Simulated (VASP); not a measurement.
**Geometry relaxation, with input and output: Bi**

- system: Bi (Im-3m, 1 atom in the cell)
- method: Kohn-Sham DFT of a periodic cell, LDA, VASP PAW LDA potentials, recommended, no spin polarisation (VASP 6.6.1)

The structure derives from a Materials Project entry.

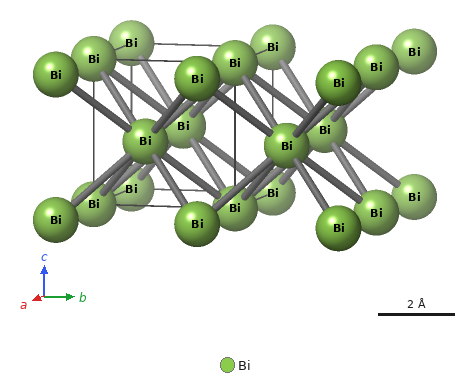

Figure 1. The structure as given in the input (ball-and-stick view of the cell 2 times as large as that of the calculation, set on its symmetry axes, repeated 2 × 2 × 1, seen slightly off an axis).

### INCAR
```
ALGO = Normal ; EDIFF = 1E-7
EDIFFG = -0.01 ; ENCUT = 600
GGA = CA ; IBRION = 2
ISIF = 2 ; ISMEAR = 1
LASPH = T ; LCHARG = F
LREAL = F ; LWAVE = F
NELM = 80 ; NSW = 40
PREC = Accurate ; SIGMA = 0.1
```

### KPOINTS
```
k-points
0
Gamma
  14 14 14
```

### POSCAR
```
Bi                                      
1.0
   -1.9287926998      1.9287926998      1.9287926998
    1.9287926998     -1.9287926998      1.9287926998
    1.9287926998      1.9287926998     -1.9287926998
  Bi            
     1
Direct
     0.0000000000000000    0.0000000000000000    0.0000000000000000
```

Command:
```bash
cat potpaw_LDA.64/Bi_d/POTCAR > POTCAR
mpirun -np 1 vasp_std > vasp.out
```

### OSZICAR
```
N       E                     dE             d eps       ncg     rms          rms(c)
DAV:   1     0.109754651376E+03    0.10975E+03   -0.87281E+03  2316   0.177E+03
DAV:   2     0.118638356643E+01   -0.10857E+03   -0.10639E+03  2342   0.386E+02
DAV:   3    -0.432704131260E+01   -0.55134E+01   -0.54559E+01  2638   0.916E+01
DAV:   4    -0.446201906769E+01   -0.13498E+00   -0.13486E+00  2691   0.153E+01
DAV:   5    -0.446811658540E+01   -0.60975E-02   -0.60971E-02  3009   0.294E+00    0.487E-01
DAV:   6    -0.446119061937E+01    0.69260E-02   -0.96258E-03  2801   0.163E+00    0.271E-01
DAV:   7    -0.445887878558E+01    0.23118E-02   -0.52728E-03  2714   0.120E+00    0.722E-02
DAV:   8    -0.445876425516E+01    0.11453E-03   -0.34003E-04  2665   0.360E-01    0.751E-03
DAV:   9    -0.445876333398E+01    0.92118E-06   -0.91996E-06  3068   0.512E-02    0.319E-03
DAV:  10    -0.445876349995E+01   -0.16597E-06   -0.41158E-07  2479   0.664E-03    0.286E-04
DAV:  11    -0.445876349947E+01    0.47567E-09   -0.17085E-08  1453   0.189E-03
   1 F= -.44587635E+01 E0= -.44586845E+01  d E =-.445876E+01
```

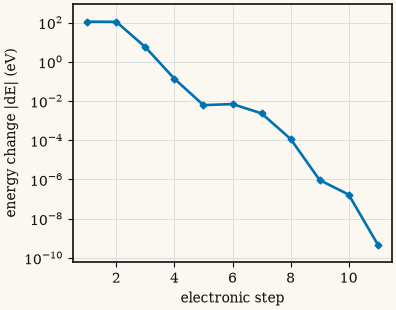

Figure 2. Convergence of the self-consistent field: energy change |dE| against the electronic step. It takes 11 electronic steps.

### Parts of OUTCAR
```
EDIFF = 1E-7
   EDIFFG = -0.01
   ENCUT = 600
   GGA = CA
   IBRION = 2
   ISIF = 2
   ISMEAR = 1
   LASPH = T
   LREAL = F
   NELM = 80
   NSW = 40
   PREC = Accurate

 ion  position               nearest neighbor table
   1  0.000  0.000  0.000-

  LATTYP: Found a body centered cubic cell.
 ALAT       =     3.8575853996

  Lattice vectors:

 A1 = (  -1.9287926998,   1.9287926998,   1.9287926998)
 A2 = (   1.9287926998,  -1.9287926998,   1.9287926998)
 A3 = (   1.9287926998,   1.9287926998,  -1.9287926998)

Analysis of symmetry for initial positions (statically):
=====================================================================
 Subroutine PRICEL returns:
 Original cell was already a primitive cell.

 Routine SETGRP: Setting up the symmetry group for a
 body centered cubic supercell.

 Subroutine GETGRP returns: Found 48 space group operations
 (whereof 48 operations were pure point group operations)
 out of a pool of 48 trial point group operations.

The static configuration has the point symmetry O_h .

Analysis of symmetry for dynamics (positions and initial velocities):
=====================================================================
 Subroutine PRICEL returns:
 Original cell was already a primitive cell.

 Routine SETGRP: Setting up the symmetry group for a
 body centered cubic supercell.

 Subroutine GETGRP returns: Found 48 space group operations
 (whereof 48 operations were pure point group operations)
 out of a pool of 48 trial point group operations.

The dynamic configuration has the point symmetry O_h .

 Subroutine INISYM returns: Found 48 space group operations
 (whereof 48 operations are pure point group operations),
 and found     1 'primitive' translations

----------------------------------------------------------------------------------------

                                     Primitive cell

  volume of cell :      28.7023

  direct lattice vectors                    reciprocal lattice vectors
    -1.928792700  1.928792700  1.928792700     0.000000000  0.259229517  0.259229517
     1.928792700 -1.928792700  1.928792700     0.259229517  0.000000000  0.259229517
     1.928792700  1.928792700 -1.928792700     0.259229517  0.259229517  0.000000000

  length of vectors
     3.340766953  3.340766953  3.340766953     0.366605899  0.366605899  0.366605899

  position of ions in fractional coordinates (direct lattice)
     0.000000000  0.000000000  0.000000000

  ion indices of the primitive-cell ions
   primitive index   ion index
                 1           1

----------------------------------------------------------------------------------------

 KPOINTS: k-points

Automatic generation of k-mesh.
 Grid dimensions read from file:
 generate k-points for:   14   14   14

 Generating k-lattice:

  Cartesian coordinates                     Fractional coordinates (reciprocal lattice)
     0.000000000  0.018516394  0.018516394     0.071428571  0.000000000  0.000000000
     0.018516394  0.000000000  0.018516394     0.000000000  0.071428571  0.000000000
     0.018516394  0.018516394  0.000000000     0.000000000  0.000000000  0.071428571

  Length of vectors
     0.026186136  0.026186136  0.026186136

  Shift w.r.t. Gamma in fractional coordinates (k-lattice)
     0.000000000  0.000000000  0.000000000

 Subroutine IBZKPT returns following result:
 ===========================================

 Found    104 irreducible k-points:

 Following reciprocal coordinates:
            Coordinates               Weight
  0.000000  0.000000  0.000000      1.000000
  0.071429  0.000000  0.000000     12.000000
  0.142857  0.000000  0.000000     12.000000
  0.214286  0.000000  0.000000     12.000000
  0.285714  0.000000  0.000000     12.000000
  0.357143  0.000000  0.000000     12.000000
  0.428571  0.000000  0.000000     12.000000
  0.500000  0.000000  0.000000      6.000000
  0.071429  0.071429  0.000000     24.000000
  0.142857  0.071429 -0.000000     48.000000
  0.214286  0.071429  0.000000     48.000000
  0.285714  0.071429  0.000000     48.000000
  0.357143  0.071429  0.000000     48.000000
  0.428571  0.071429  0.000000     48.000000
  0.142857  0.142857  0.000000     24.000000
  0.214286  0.142857  0.000000     48.000000
  0.285714  0.142857 -0.000000     48.000000
  0.357143  0.142857  0.000000     48.000000
  0.428571  0.142857  0.000000     24.000000
  0.214286  0.214286  0.000000     24.000000
  0.285714  0.214286  0.000000     48.000000
  0.357143  0.214286 -0.000000     48.000000
  0.285714  0.285714  0.000000     24.000000
  0.357143  0.285714 -0.000000     24.000000
 [... further k-points ...]
   k-points           NKPTS =    104   k-points in BZ     NKDIM =    104   number of bands    NBANDS=     11
   number of dos      NEDOS =    301   number of ions     NIONS =      1
   total plane-waves  NPLWV =  21952
   dimension x,y,z NGX =    28 NGY =   28 NGZ =   28
   dimension x,y,z NGXF=    56 NGYF=   56 NGZF=   56
   ions per type =               1
   NGX,Y,Z   is equivalent  to a cutoff of  13.93, 13.93, 13.93 a.u.
   NGXF,Y,Z  is equivalent  to a cutoff of  27.87, 27.87, 27.87 a.u.
 SYSTEM =  unknown system
   PREC   = accura    normal or accurate (medium, high low for compatibility)
   ISTART =      0    job   : 0-new  1-cont  2-samecut
   ICHARG =      2    charge: 1-file 2-atom 10-const
   ISPIN  =      1    spin polarized calculation?
   LNONCOLLINEAR =      F non collinear calculations
   LSORBIT =      F    spin-orbit coupling
   LASPH  =      T    aspherical Exc in radial PAW
   ENCUT  =  600.0 eV  44.10 Ry    6.64 a.u.   6.67  6.67  6.67*2*pi/ulx,y,z
   NELM   =     80;   NELMIN=  2; NELMDL= -5     # of ELM steps
   EDIFF  = 0.1E-06   stopping-criterion for ELM
   LREAL  =      F    real-space projection
   EDIFFG = -.1E-01   stopping-criterion for IOM
   NSW    =     40    number of steps for IOM
   IBRION =      2    ionic relax: 0-MD 1-quasi-New 2-CG
   NFREE  =      1    steps in history (QN), initial steepest desc. (CG)
   ISIF   =      2    stress and relaxation
   ISYM   =      2    0-nonsym 1-usesym 2-fastsym
   POTIM  = 0.5000    time-step for ionic-motion
   TEBEG  =    0.0;   TEEND  =   0.0 temperature during run
   PSTRESS=    0.0 pullay stress
   NELECT =      15.0000    total number of electrons
   NUPDOWN=      -1.0000    fix difference up-down
   EMIN   =  10.00;   EMAX   =-10.00  energy-range for DOS
   EFERMI =   0.00;   METHOD = LEGACY
   ISMEAR =     1;   SIGMA  =   0.10  broadening in eV -4-tet -1-fermi 0-gaus
   EFERMI_NEDOS =   21; number of points for ismear=-14 and -15
   IALGO  =     38    algorithm
   IMIX   =      4    mixing-type and parameters
     AMIX     =   0.40;   BMIX     =  1.00
     AMIX_MAG =   1.60;   BMIX_MAG =  1.00
  volume/ion in A,a.u.               =      28.70       193.69
  Fermi-wavevector in a.u.,A,eV,Ry     =   1.318661  2.491907 23.658706  1.738866
  Thomas-Fermi vector in A             =   2.448614
   LORBIT       =      0    0 simple, 1 ext, 2 COOP (PROOUT), +10 PAW based schemes
   GGA     = CA    functional components
   LHFCALC =     F    Hartree Fock is set to
   AEXX    =    0.0000 exact exchange contribution
   IVDW    =     0    specifies the selected vdW correction
   LEPSILON=     F    determine dielectric tensor
   LRPA    =     F    only Hartree local field effects (RPA)
 conjugate gradient relaxation of ions
 non-spin polarized calculation
 Methfessel and Paxton  Order N= 1 SIGMA  =   0.10
  energy-cutoff  :      600.00
  volume of cell :       28.70
 maximum number of plane-waves:       976
   NGX = 13   NGY = 13   NGZ = 13

 number of electron      15.0000004 magnetization

 Free energy of the ion-electron system (eV)
  ---------------------------------------------------
  ext. energy  EPLUGINS =         0.00000000
  ---------------------------------------------------
  free energy    TOTEN  =        -4.45876350 eV

  energy without entropy =       -4.45852642  energy(sigma->0) =       -4.45868447

 E-fermi :   8.6535     XC(G=0): -10.9212     alpha+bet :-13.5953

 val. band max:        8.6335377540   @ k =  -0.3571   0.3571   0.2857
 cond. band min:       8.6732995013   @ k =  -0.4286   0.4286   0.2143
 fundamental gap:      0.0397617472
 Fermi energy:         8.6534581148

 k-point     1 :       0.0000    0.0000    0.0000
  band No.  band energies     occupation
      1     -14.3281      2.00000
      2     -14.3281      2.00000
      3     -14.3281      2.00000
      4     -14.1572      2.00000
      5     -14.1572      2.00000
      6      -5.4001      2.00000
      7      14.3771      0.00000
      8      14.3771      0.00000
      9      14.3771      0.00000
     10      19.2108      0.00000
     11      19.2545      0.00000

 k-point     2 :       0.0714    0.0000    0.0000
  band No.  band energies     occupation
      1     -14.3307      2.00000
      2     -14.3237      2.00000
      3     -14.3147      2.00000
      4     -14.1603      2.00000
      5     -14.1576      2.00000
      6      -5.2976      2.00000
      7      13.3291      0.00000
      8      14.0480      0.00000
      9      14.2719      0.00000
     10      18.4117      0.00000
     11      18.8511      0.00000

 k-point     3 :       0.1429    0.0000    0.0000
  band No.  band energies     occupation
      1     -14.3382      2.00000
      2     -14.3126      2.00000
      3     -14.2771      2.00000
      4     -14.1683      2.00000
      5     -14.1589      2.00000
      6      -4.9917      2.00000
      7      11.2790      0.00000
      8      13.2768      0.00000
      9      13.9700      0.00000
     10      17.3342      0.00000
     11      18.1989      0.00000

 k-point     4 :       0.2143    0.0000    0.0000
  band No.  band energies     occupation
      1     -14.3491      2.00000
      2     -14.3001      2.00000
      3     -14.2221      2.00000
      4     -14.1770      2.00000
      5     -14.1607      2.00000
      6      -4.4894      2.00000
      7       9.0802     -0.00000
      8      12.3894      0.00000
      9      13.5379      0.00000
     10      16.4778      0.00000
     11      17.6185      0.00000

 k-point     5 :       0.2857    0.0000    0.0000
  band No.  band energies     occupation
      1     -14.3610      2.00000
      2     -14.2934      2.00000
      3     -14.1804      2.00000
      4     -14.1626      2.00000
      5     -14.1603      2.00000
      6      -3.8112      2.00000
      7       6.9903      2.00000
      8      11.5797      0.00000
      9      13.0842      0.00000
     10      15.8436      0.00000
     11      17.1610      0.00000

 [... the levels of 18 k-points are left out ...]

 k-point    24 :       0.3571    0.2857   -0.0000
  band No.  band energies     occupation
      1     -14.3409      2.00000
      2     -14.2293      2.00000
      3     -14.2020      2.00000
      4     -14.1513      2.00000
      5     -14.1205      2.00000
      6      -1.3491      2.00000
      7       4.6131      2.00000
      8       5.7685      2.00000
      9      11.2191      0.00000
     10      17.8301      0.00000
     11      19.5456      0.00000

 [... further k-points ...]

------------------------ aborting loop because EDIFF is reached ----------------------------------------

  FORCE on cell =-STRESS in cart. coord.  units (eV):
  Direction    XX          YY          ZZ          XY          YZ          ZX
  --------------------------------------------------------------------------------------
  -------------------------------------------------------------------------------------
  Total        0.2331738      0.2331738      0.2331738     -0.0000000     -0.0000000      0.0000000
  in kB       13.0158843     13.0158843     13.0158843     -0.0000000     -0.0000000      0.0000000
  external PRESSURE =      13.0158843 kB  Pullay stress =       0.0000000 kB

 VOLUME and BASIS-vectors are now :
 -----------------------------------------------------------------------------
  energy-cutoff  :      600.00
  volume of cell :       28.70
      direct lattice vectors                 reciprocal lattice vectors
    -1.928792700  1.928792700  1.928792700     0.000000000  0.259229517  0.259229517
     1.928792700 -1.928792700  1.928792700     0.259229517  0.000000000  0.259229517
     1.928792700  1.928792700 -1.928792700     0.259229517  0.259229517  0.000000000

 POSITION                                       TOTAL-FORCE (eV/Angst)
 -----------------------------------------------------------------------------------
      0.00000      0.00000      0.00000         0.000000      0.000000      0.000000
 -----------------------------------------------------------------------------------
    total drift:                               -0.000000     -0.000000     -0.000000

  FREE ENERGIE OF THE ION-ELECTRON SYSTEM (eV)
  ---------------------------------------------------
  free  energy   TOTEN  =        -4.4587634995 eV

  energy  without entropy=       -4.4585264193  energy(sigma->0) =       -4.45868447

 reached required accuracy - stopping structural energy minimisation
```

### CONTCAR
```
Bi
   1.00000000000000
    -1.9287926998000000    1.9287926998000000    1.9287926998000000
     1.9287926998000000   -1.9287926998000000    1.9287926998000000
     1.9287926998000000    1.9287926998000000   -1.9287926998000000
  Bi
     1
Direct
     0.0000000000000000    0.0000000000000000    0.0000000000000000

  0.00000000E+00  0.00000000E+00  0.00000000E+00
```

### Results in brief

```csv
quantity,value
outcome,converged
space group (tolerance 0.01 Å),Im-3m (229)
electrons treated,15
free energy,−4.4588 eV
Fermi energy,8.653 eV
gap on the k-point mesh,none (metallic)
pressure,1.30 GPa
final volume,28.70 Å³
largest force (length of the vector),under 0.001 eV/Å
hardware,"1 thread of Intel Xeon (Granite Rapids), 64 GiB of memory available, shared host"
wall time,12 s
peak memory,0.17 GiB
```

Spin–orbit coupling is left out, which matters for Bi.
